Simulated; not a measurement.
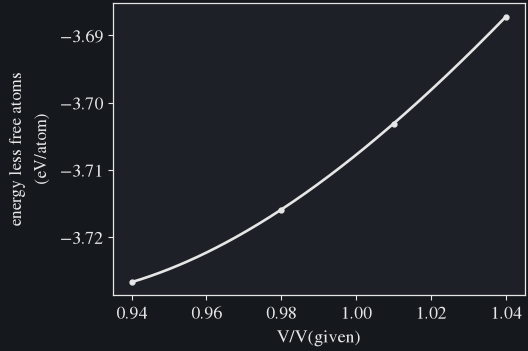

The plot gives the computed energy less free atoms against V/V(given) for Cs₂O, space group R-3m (No. 166).

The given structure:
```yaml
crystal:
  lattice:
    - [2.12800, 1.22860, 6.33000]
    - [-2.12800, 1.22860, 6.33000]
    - [0.00000, -2.45720, 6.33000]
  atoms:
    - { symbol: Cs, position: [0.25600, 0.25600, 0.25600] }
    - { symbol: Cs, position: [0.74400, 0.74400, 0.74400] }
    - { symbol: O, position: [0.00000, 0.00000, 0.00000] }
```

Method: periodic Kohn-Sham DFT of a crystal at fixed atoms, scaled to the stated factor times the given cell; pressure positive in compression, energy less spherical unpolarised free atoms. Level: LDA.

| setting | value |
| --- | --- |
| method | all-electron LAPW |
| relativity | scalar |
| k mesh | 8×8×8 |
| occupations | Fermi–Dirac |
| smearing width | 0.03 eV |
| basis error target | 1 (meV/atom) |
| nucleus | Gaussian |

V(given) is 33.10 Å³/atom.

From this curve and the settings, what does the calculation give for the pressure at the same points?

The pressure falls from −0.814 GPa at V/V(given) 0.94 to −2.787 GPa at 1.04.

```
V/V(given)  pressure (GPa)
      0.94          -0.814
      0.98          -1.764
      1.01          -2.327
      1.04          -2.787
```

Limits of the calculation: no spin-orbit coupling on heavy atoms; the volumes run don't bracket the minimum of the energy, so any equilibrium value is extrapolated; shape and atomic fractions are frozen while scaling, which makes layered, chain and framework solids too stiff.

Run times: 4 timed runs behind this (inputs of 3 atoms) took 81 s to 1.7 min of wall time each, on one thread of Intel Xeon at 2.5 GHz (Skylake/Cascade Lake). Launch command: `dft run input.yaml --threads 1 --pin off --max-ram 4096MiB --backend cpu --events-out ev --progress --plain --runs-dir out`. The hosts were shared with other jobs. The program was a development build.
